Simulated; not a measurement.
A series of calculations on Mg2Si

### Relaxation

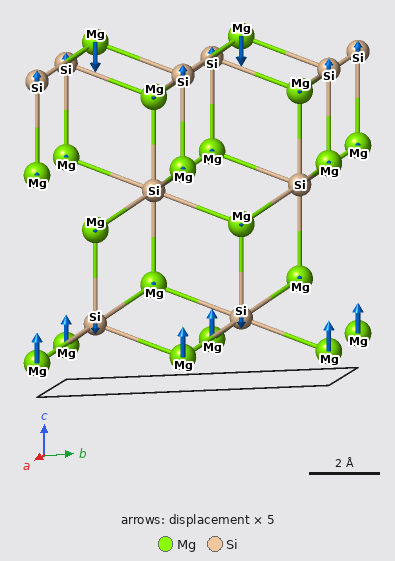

A relaxation of a slab of composition Mg$_{2}$Si (cut from the Fm-3m phase). The starting structure is drawn; blue arrows show the displacements, magnified 5 times.

Style: ball-and-stick. Shown: the 1 × 2 repeat of the cell, outlined in the plane, without the vacuum, slightly off an axis.

Case: (1 1 1) slab, atoms relaxed. The slab is the (1 1 1) face of Mg2Si.

The calculation used DFT PBEsol, scalar-relativistic, plane waves, PAW. Settings: plane-wave cutoff 420 eV; k-point mesh 9 × 9 × 1; occupations gaussian; smearing width 0.05 eV; no spin polarisation; dipole correction; atoms relaxed in a fixed cell; force threshold 0.02 eV/Å; at most 60 steps.

### Which element moves most?

Magnesium: up to 0.18 Å, against 0.06 Å for silicon.

### What happened in the run?

Over 3 geometry steps the energy falls by 0.125 eV per cell of the calculation. Largest force component: 0.55 eV/Å at the start, 0.0093 eV/Å at the end. The largest moves relative to the layer's centre, 0.18 Å, are those of Mg atoms. Largest moves by element: Mg 0.18 Å, Si 0.06 Å. The cell doesn't change. Among the contacts that change: Mg–Si 2.740 → 2.669 Å, Mg–Si 2.740 → 2.784 Å, Mg–Si 2.740 → 2.720 Å, Mg–Si 2.740 → 2.746 Å. Bond angles that change, for instance: Si–Mg–Si 109.5° → 113.9°.

### Relaxation

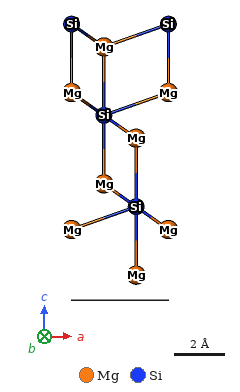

Starting structure of a slab of composition Mg$_{2}$Si (cut from the Fm-3m phase). A ball-and-stick model of the cell of the calculation, outlined in the plane, without the vacuum, seen along the b axis.

Case: (1 1 1) slab, atoms relaxed. The slab is the (1 1 1) face of Mg2Si.

Theory: DFT PBEsol, scalar-relativistic, plane waves, PAW.

Input
```yaml
crystal:
  lattice:
    - [4.4736921765, 0.0, 0.0]
    - [-2.2368460883, 3.8743310736, 0.0]
    - [0.0, 0.0, 25.0450745072]
  atoms:
    - { symbol: Mg, position: [0.6666666667, 0.3333333333, 0.2994600794] }
    - { symbol: Mg, position: [0.0, 0.0, 0.3723836869] }
    - { symbol: Si, position: [0.6666666667, 0.3333333333, 0.4088454906] }
    - { symbol: Mg, position: [0.3333333333, 0.6666666667, 0.4453072944] }
    - { symbol: Mg, position: [0.6666666667, 0.3333333333, 0.5182309019] }
    - { symbol: Si, position: [0.3333333333, 0.6666666667, 0.5546927056] }
    - { symbol: Mg, position: [0.0, 0.0, 0.5911545094] }
    - { symbol: Mg, position: [0.3333333333, 0.6666666667, 0.6640781169] }
    - { symbol: Si, position: [0.0, 0.0, 0.7005399206] }
basis:
  ecutwfc: 420
kpoints:
  mp_grid: { grid: [9, 9, 1] }
hamiltonian:
  xc: pbesol
scf:
  occupations: { method: gaussian, width: 0.05 }
output:
  forces: true
  eigenvalues: true
relax:
  adjacent_minimum: "off"
  f_tol: 0.02
  max_steps: 60
efield:
  axis: 3
  dipole_correction: true
```

Predict the outcome.

Answer. The energy falls by 35.3 meV per cell of the calculation in 3 geometry steps. Largest force component: 0.35 eV/Å at the start, 0.0093 eV/Å at the end. The atom that moves furthest relative to the layer's centre is Mg8 (0.14 Å along the normal (+c)). Largest moves by element: Mg 0.14 Å, Si 0.06 Å. The cell doesn't change. Among the contacts that change: Si6–Mg8 2.740 → 2.894 Å, Mg7–Si9 2.740 → 2.670 Å, Mg8–Si9 2.740 → 2.680 Å, Si3–Mg5 2.740 → 2.781 Å. Among the angles between lasting bonds that change: Si6–Mg8–Si9 109.5° → 105.4°, Mg7–Si9–Mg8 70.5° → 74.6°, Si9–Mg8–Si9 109.5° → 113.2°. The run took roughly 100 core-seconds on a shared host.

The end point in the same view:

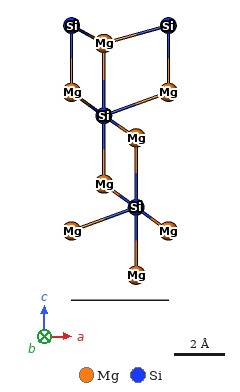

### A change

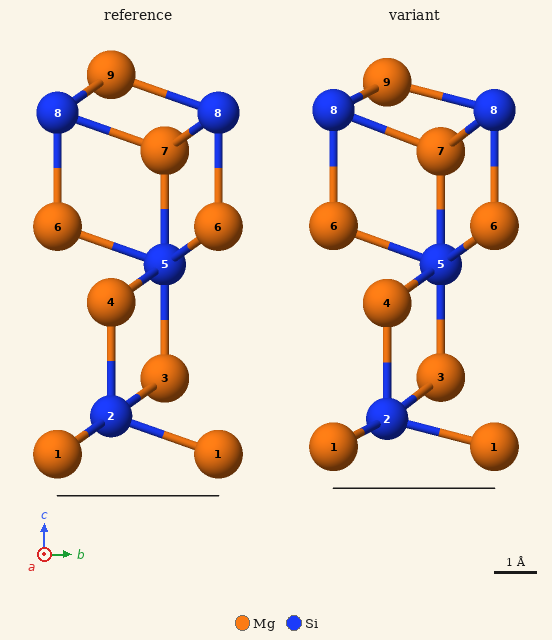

Left: a (1 1 1) slab of Mg2Si as cut from the relaxed bulk. Right: the same structure after one change, at the same scale. The picture is a ball-and-stick view of the 2 × 1 repeat of the cell, outlined in the plane, without the vacuum, seen along the a axis.

Level of theory: DFT PBEsol, scalar-relativistic, plane waves, PAW. Set-up: plane-wave cutoff 420 eV; occupations gaussian; no spin polarisation. The k-mesh is chosen for each cell (10×10×10, 9×9×1). Smearing widths differ between the runs.

The atoms of the slab are relaxed at the bulk's in-plane cell.

How do the computed properties respond?

The surface energy (mean of the two faces) falls from 0.72 to 0.67 J/m². The top spacing, between the Mg and Si planes, goes from 0.91 to 0.67 Å (−26.4 %), the bottom one (Mg to Si) from 0.91 to 0.67 Å (−26.4 %). The lattice vectors keep their values. The largest moves relative to the layer's centre, 0.18 Å, are those of Mg1 and Mg9. Mg9 goes along the normal (−c). By element the largest moves are Mg 0.18 Å, Si 0.06 Å. Near-neighbour distances before and after: Mg–Si 2.740 → 2.669 to 2.784 Å.
